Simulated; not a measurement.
TaN: several calculations on one system

### Vibrations

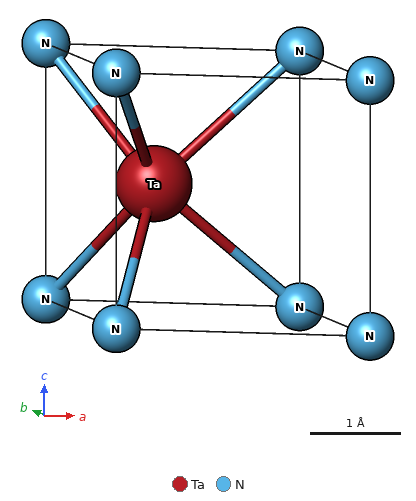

Lattice vibrations of solid TaN relaxed at 8 GPa, at the zone centre. A ball-and-stick model of the cell of the calculation, seen slightly off an axis.

Method: DFT PBE, scalar-relativistic, plane waves, PAW. Set-up: plane-wave cutoff 420 eV; k-point mesh 18 × 18 × 14; occupations fermi dirac; smearing width 0.15 eV; target pressure 8 GPa; no spin polarisation.

The frequencies depend somewhat on the k-mesh and the smearing.

Which optical modes does it have, at what frequencies, and is it stable there?

Answer. The calculation's cell holds 2 atoms, so there are 3 optical modes, in 2 levels. The optical modes span E′ + A₂″. No level is unstable.

| level | symmetry | frequency (cm⁻¹) | activity |
| --- | --- | --- | --- |
| 1 | E′ | 531 | infrared- and Raman-active |
| 2 | A₂″ | 558 | infrared-active |

The crystal is a metal, so free carriers screen the infrared response.

The displacement patterns (one member of each degenerate set):

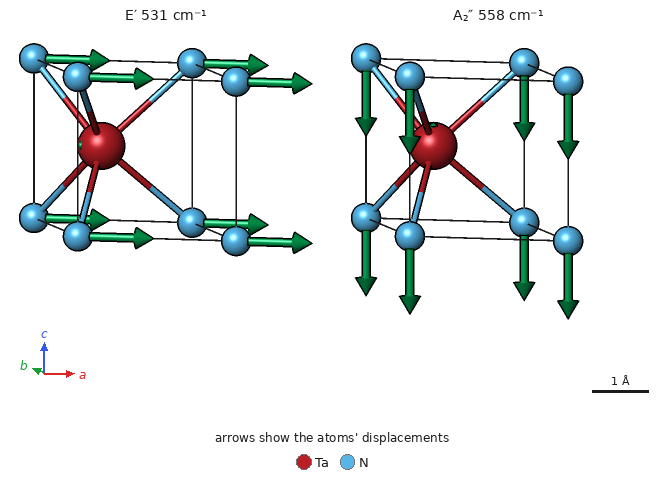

### One mode

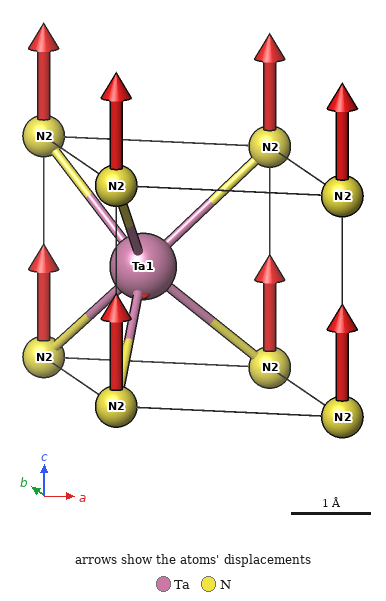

One vibrational mode of a crystal of TaN relaxed at 3 GPa at the zone centre. Displacements are drawn as red arrows; their common scale and sign are arbitrary. Style: ball-and-stick. Shown: the cell of the calculation, slightly off an axis.

Theory: DFT PBE, scalar-relativistic, plane waves, PAW. (plane-wave cutoff 420 eV; k-point mesh 18 × 18 × 14; occupations fermi dirac; smearing width 0.15 eV; target pressure 3 GPa; no spin polarisation)

The frequencies depend somewhat on the k-mesh and the smearing.

### What mode is this, and where does it lie in the spectrum?

This is the A₂″ mode at 541 cm⁻¹, the highest optical level, infrared-active by symmetry. The N sublattice moves against the Ta sublattice, along c; the kinetic energy is shared as N 93 %, Ta 7 %. The crystal is a metal, so free carriers screen the infrared response.

### Softest mode

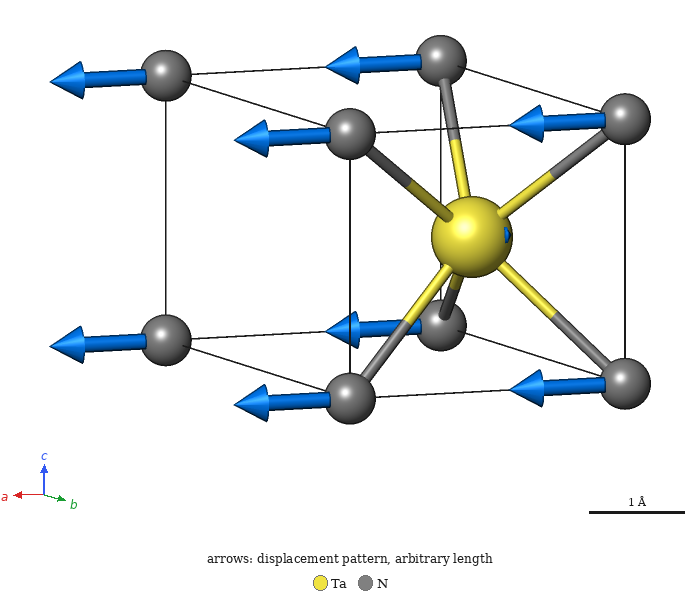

The lowest optical mode of solid TaN, space group P-6m2 (No. 187), at the zone centre. Displacements are drawn as blue arrows; their common scale and sign are arbitrary. The picture is a ball-and-stick view of the cell of the calculation, seen from a free direction.

The calculation used an electronic-structure code, DFT PBE, scalar-relativistic, plane waves, PAW. (plane-wave cutoff 420 eV; k-point mesh 18 × 18 × 14; occupations fermi dirac; smearing width 0.15 eV; no spin polarisation)

The frequencies depend somewhat on the k-mesh and the smearing.

> Is the structure stable against all modes at this point?

Yes: this softest mode has a real frequency, and so have all others here. That speaks for this wave vector alone: the rest of the zone wasn't checked in this run. This is the E′ mode (doubly degenerate; one member of the set is drawn) at 510 cm⁻¹, the lowest optical level, infrared- and Raman-active by symmetry. The N sublattice moves against the Ta sublattice, along a; the kinetic energy is shared as N 93 %, Ta 7 %. The crystal is a metal, so free carriers screen the infrared response.

### Softest mode

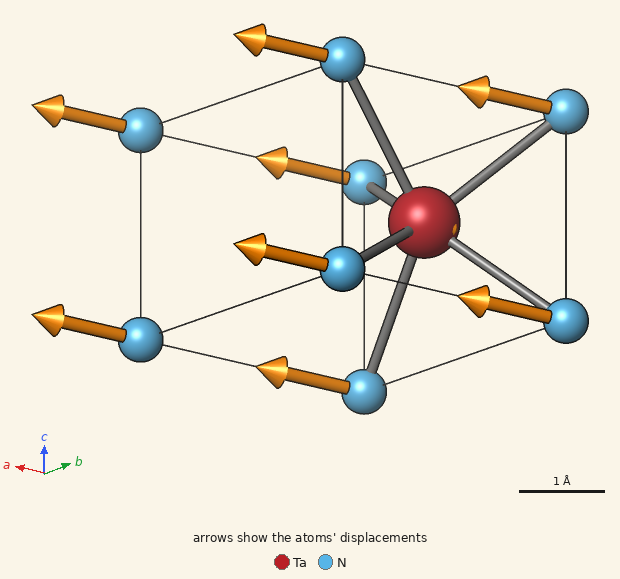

The lowest optical mode of crystalline TaN relaxed at −3 GPa, space group P-6m2 (No. 187), at the zone centre. The orange arrows give the relative displacements of the atoms. The picture is a ball-and-stick view of the cell of the calculation, seen from a free direction.

These are results of DFT PBEsol, scalar-relativistic, plane waves, PAW, not measurements.

Input
```yaml
crystal:
  lattice:
    - [2.9330540746, 0.0, 0.0]
    - [-1.4665270373, 2.5400993393, 0.0]
    - [0.0, 0.0, 2.8772315286]
  atoms:
    - { symbol: Ta, position: [0.3333333333, 0.6666666667, 0.5] }
    - { symbol: "N", position: [0.0, 0.0, 0.0] }
basis:
  ecutwfc: 420
kpoints:
  mp_grid: { grid: [18, 18, 14] }
hamiltonian:
  xc: pbesol
scf:
  occupations: { method: fermi_dirac, width: 0.15 }
output:
  eigenvalues: true
phonons:
  method: dfpt
  eigenvectors: true
```

Launched with:
```bash
dft run input.yaml --threads 1 --pin off --max-ram 3072MiB --backend cpu --events-out ev --progress --plain --runs-dir out
```

The frequencies depend somewhat on the k-mesh and the smearing.

> Is the structure stable against all modes at this point?

Yes: this softest mode has a real frequency, and so have all others here. That speaks for this wave vector alone: the rest of the zone wasn't checked in this run. This is the E′ mode (doubly degenerate; one member of the set is drawn) at 15.7 THz, the lowest optical level, infrared- and Raman-active by symmetry. The N sublattice moves against the Ta sublattice, along a; the kinetic energy is shared as N 93 %, Ta 7 %. The crystal is a metal, so free carriers screen the infrared response.

Wall times: PBEsol phonon run, 61 s on one thread of AMD EPYC 7R43 (Zen 3); PBE phonon run (3 runs), 59 to 64 s each on one thread of Intel Xeon Platinum 8488C (Sapphire Rapids). Each time covers all that its run computed. The hosts were shared, so the times are rough. The program was a development build.
